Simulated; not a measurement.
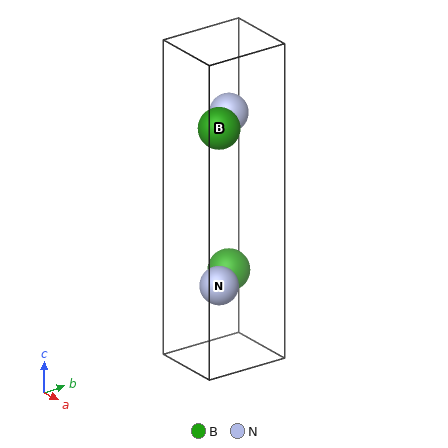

System: BN, space group P6_3/mmc (No. 194). The picture shows the cell.

Starting cell:
```yaml
crystal:
  lattice:
    - [2.50644, 0.00000, 0.00000]
    - [-1.25322, 2.17064, 0.00000]
    - [0.00000, 0.00000, 6.61685]
  atoms:
    - { symbol: B, position: [0.33333, 0.66667, 0.25000] }
    - { symbol: B, position: [0.66667, 0.33333, 0.75000] }
    - { symbol: N, position: [0.33333, 0.66667, 0.75000] }
    - { symbol: N, position: [0.66667, 0.33333, 0.25000] }
```

Displacement pattern for amplitude 1 (x, y, z for each atom, in the order of the cell):
| atom | x | y | z |
| --- | --- | --- | --- |
| B1 | 0.71 | 0.71 | 0.00 |
| B2 | 0.00 | 0.00 | 0.00 |
| N3 | 0.00 | 0.00 | 0.00 |
| N4 | −0.55 | −0.55 | 0.00 |

Calculation: a normal mode of the cell frozen into a crystal at growing amplitude, by plane-wave density functional theory with PAW datasets, free energies less that of the undisturbed cell, pressure positive in compression; scalar-relativistic. Level: PBE with D3(BJ), no spin polarisation.

- wave cutoff: 420 eV
- k mesh: 12×12×4
- occupations: Gaussian
- smearing width: 0.05 eV
- k shift: (0, 0, 0) (mesh steps)
- start: relaxed

Predict the energy change, force along the mode, pressure and gap on the k mesh against mode amplitude. The mode amplitude takes the values −0.3000, −0.2250, −0.1500, −0.0750, 0.0000, 0.0750, 0.1500, 0.2250, 0.2625, 0.3000 Å.

The energy rises on both sides of the starting structure, which is therefore the lowest of these points. The energy change is 10957.9 meV/cell at mode amplitude −0.3000 Å and 3554.3 meV/cell at 0.3000 Å; the lowest computed point is at mode amplitude 0.0000 Å (0.0 meV/cell). The force along the mode goes from 110 eV/Å at mode amplitude −0.3000 Å to −16 eV/Å at 0.3000 Å, not monotonically, with a low of −17 eV/Å at 0.2625 Å, and changes sign near 0.000 Å. The pressure goes from 87.0 GPa at mode amplitude −0.3000 Å to 34.5 GPa at 0.3000 Å, not monotonically, with a low of 0.0 GPa at 0.0000 Å.

```tsv
mode amplitude, largest move (Å)	energy change (meV/cell)	force along the mode (eV/Å)	pressure (GPa)	gap on the k mesh (eV)
-0.3000	10957.9	110	87.0	3.707
-0.2250	4898.4	57	42.8	2.663
-0.1500	1829.6	28	16.8	2.389
-0.0750	402.5	11	3.7	3.751
0.0000	0.0	0	0.0	4.274
0.0750	329.5	-8	3.0	3.802
0.1500	1179.0	-14	10.9	2.250
0.2250	2320.1	-16	21.9	1.702
0.2625	2935.1	-17	28.1	1.851
0.3000	3554.3	-16	34.5	2.159
```

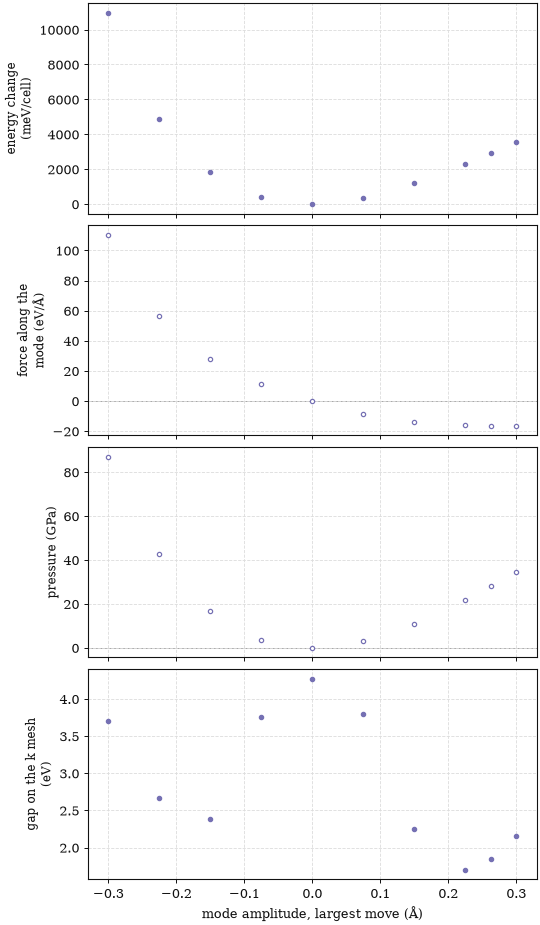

Caveats: atoms far too close at some points of the scan.

Run times: 10 of the runs behind this (PBE+D3(BJ) single point; inputs of 4 atoms) took 4.1 to 16 s of wall time each (median 13 s), on 2 threads of Intel Xeon at 2.5 GHz (Skylake/Cascade Lake). Launch command: `dft run input.yaml --threads 2 --pin off --max-ram 5120MiB --backend cpu --events-out ev --progress --plain --runs-dir out`. The hosts were shared, and the program was a development build.
